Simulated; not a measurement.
## Energy of Ti along a strain of the cell

System: Ti (Immm, 1 atom in the cell).
Method: DFT PBEsol, scalar-relativistic, plane waves, PAW, no spin polarisation.

The 5 runs differ only in the geometry, by a strain of the cell at fixed fractional positions. Against run 3, the strain is εxx = −0.02 η, εxy = η and εyy = −0.02 η. The structure derives from an entry of the Crystallography Open Database.

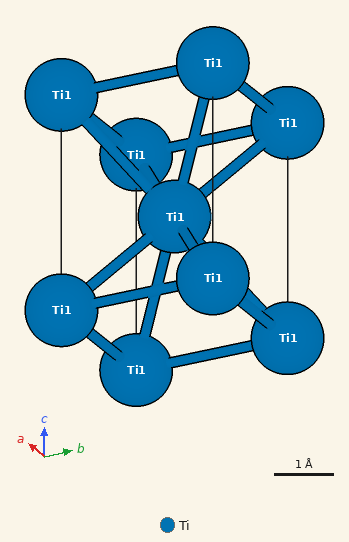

Figure 1. The structure of run 3 (ball-and-stick view of the cell 2 times as large as that of the calculation, set on its symmetry axes, seen at an oblique angle; atoms are numbered from 1 in the order of the input). An atom can appear more than once, as a periodic image.

## Input of run 3
```yaml
crystal:
  lattice:
    - [0.0380625, 2.03, 2.03]
    - [2.03, 0.0380625, 2.03]
    - [2.0680625, 2.0680625, 0.0]
  atoms:
    - { symbol: Ti, position: [0.0, 0.0, 0.0] }
basis:
  ecutwfc: 420
kpoints:
  mp_grid: { grid: [20, 20, 20] }
hamiltonian:
  xc: pbesol
scf:
  occupations: { method: gaussian, width: 0.15 }
output:
  forces: true
  stress: true
  eigenvalues: true
```

Command:
```bash
dft run input.yaml --threads 1 --pin off --max-ram 2560MiB --backend cpu --events-out ev --progress --plain --runs-dir out
```

Run 2 differs from it as follows:
```diff
-    - [0.0380625, 2.03, 2.03]
-    - [2.03, 0.0380625, 2.03]
-    - [2.0680625, 2.0680625, 0.0]
+    - [-0.05075, 2.03, 2.03]
+    - [2.03, -0.05075, 2.03]
+    - [1.97925, 1.97925, 0.0]
```

## Results, with one run withheld

```tsv
run	strain parameter η (%)	free energy per atom, from the lowest run given (meV)	pressure (GPa)
1	−6.8774	25.98	0.11
2	−4.3765	?	?
3	0.0000	0.00	−0.22
4	1.8757	12.97	−0.05
5	2.5009	19.07	0.03
```

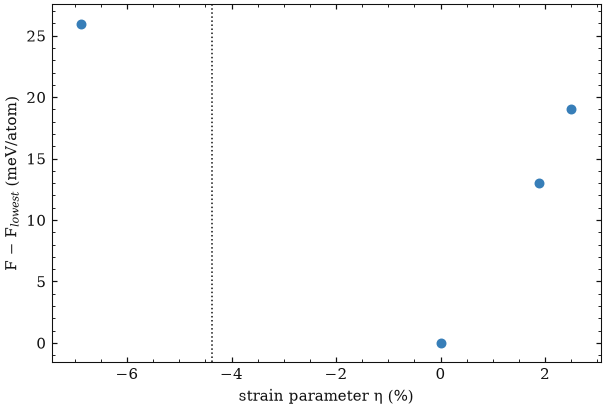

Figure 2. Free energy per atom of the runs given; the dotted line marks run 2.

Fit the runs given and predict run 2.

A quadratic polynomial in the coordinate, fitted to the 4 runs given, misses them by at most 0.06 meV per atom. With x = η + 0.6252, it reads F = −2.3767 + 3.0706 x + 1.2165 x² (meV per atom). At run 2 it gives 3.22 meV per atom, and the run itself gives 3.40. The fit has its minimum at η = −1.8873 %.

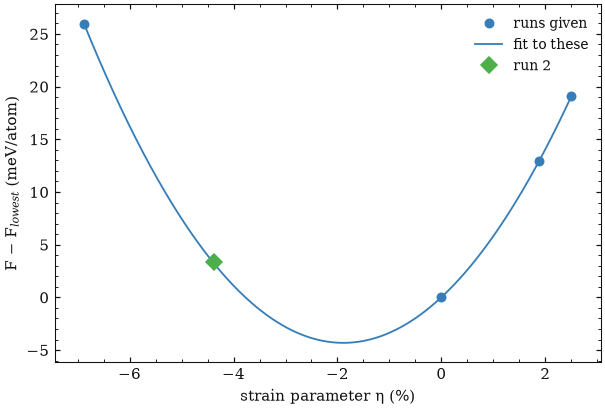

Figure 3. The fit and the withheld run.

## Output, shortened to warnings, some set-up lines, iterations and results (run 2)
```
Basis set: ecut = 420 eV, 331 PW (Γ), exchange–correlation on 40×40×40 points (8 copies of the dense FFT grid, shifted against one another)
Symmetry: 8 space group operations
k-points: 1166 of 8000
Initial density: superposition of atomic densities (neutral atoms: chi_scale 0, normalization atom), corrected by the library's trained network
[...]
SCF iter   1: F=—  HF=-2473.843834 eV  |F-HF|=—  |Δ(HF+E_count)|=         —  Δρ=6.74e-3  dr2=5.54e-3  ethr=1.77e-3  ⟨swp⟩=4.4  Hψ=59982  notcnv=0
SCF iter   2: F=—  HF=-2473.842041 eV  |F-HF|=—  |Δ(HF+E_count)|=   1.79e-3  Δρ=2.09e-3  dr2=4.21e-4  ethr=4.61e-5  ⟨swp⟩=3.0  Hψ=30584  notcnv=0  defer=2
SCF iter   3: F=—  HF=-2473.841941 eV  |F-HF|=—  |Δ(HF+E_count)|=   9.99e-5  Δρ=1.01e-3  dr2=4.25e-5  ethr=3.51e-6  ⟨swp⟩=2.9  Hψ=19321  notcnv=0  defer=2
SCF iter   4: F=—  HF=-2473.841962 eV  |F-HF|=—  |Δ(HF+E_count)|=   2.10e-5  Δρ=8.51e-5  dr2=4.15e-7  ethr=3.55e-7  ⟨swp⟩=1.0  Hψ=11658  notcnv=0  defer=2
SCF iter   5: F=-2473.841963 eV  HF=-2473.841963 eV  |F-HF|=2.01e-9  |Δ(HF+E_count)|=   1.03e-7  Δρ=6.39e-6  dr2=4.86e-9  ethr=3.46e-9  ⟨swp⟩=2.0  Hψ=13310  notcnv=0  defer=2
SCF iter   6: F=-2473.841963 eV  HF=-2473.841963 eV  |F-HF|=8.19e-12  |Δ(HF+E_count)|=  4.28e-10  Δρ=7.43e-7  dr2=4.58e-11  ethr=4.05e-11  ⟨swp⟩=1.9  Hψ=35184  notcnv=0
SCF 1 converged in 6 iterations: F = -2473.841963 eV  dr2 = 4.58e-11
SCF converged after 6 iterations
Free energy (F): -2473.841963 eV
Harris-Foulkes:  -2473.841963 eV  (|F-HF|=8.19e-12)
Internal energy: -2473.823510 eV  (E = F + TS)
E sigma→0 (E₀):  -2473.832736 eV
Entropy (-TS):   -0.018453 eV (-18.453 meV/atom)
Fermi energy:    13.748254 eV
--- Per-component energies (eV) ---
  E_band       = -149.663310
  E_kinetic    = 273.252427
  E_local      = -792.998713  (includes V_loc(G=0)·N_el)
  E_nonlocal   = 9.543704
  E_hartree    = 326.555446
  E_xc         = -96.917716
  E_vxc        = -121.796602  (∫ρ·V_xc dr)
  E_paw        = -1022.652650  (= ΣΔE_a)
  E_vpaw       = -170.775039  (= ΣTr[D̂ρ^β])
  E_aug_tail   = 0.000108  (compensation charges beyond the density's cutoff)
  E_ewald      = -1170.745501
  E_core_change = 0.139384  (= ΣΔE_core)
  E_smearing   = -0.018453  (= −TS)
  E_closure    = 0.000000  (closes the sum)
  Σ components = -2473.841963   (vs F -2473.841963, Δ=0.00e0)
--- Forces (eV/Å), atoms counted from 1 ---
  atom   1  Ti     0.00000000     0.00000000    -0.00000000
  max |Σ_I F_I| component: 3.08e-33 eV/Å
--- Stress (GPa, compression-positive) ---
       -0.125548       2.967385      -0.000000
        2.967385      -0.125548      -0.000000
       -0.000000      -0.000000      -0.271517
  P = ⅓ Tr σ = -0.1742 GPa (-1.742 kbar)
```

Time and hardware: 5 timed runs behind this (PBEsol single point) took 6.7 to 7.7 s of wall time each (median 7.3 s), on one thread of Intel Xeon Platinum 8488C (Sapphire Rapids). The hosts were shared with other jobs. The program was a development build.
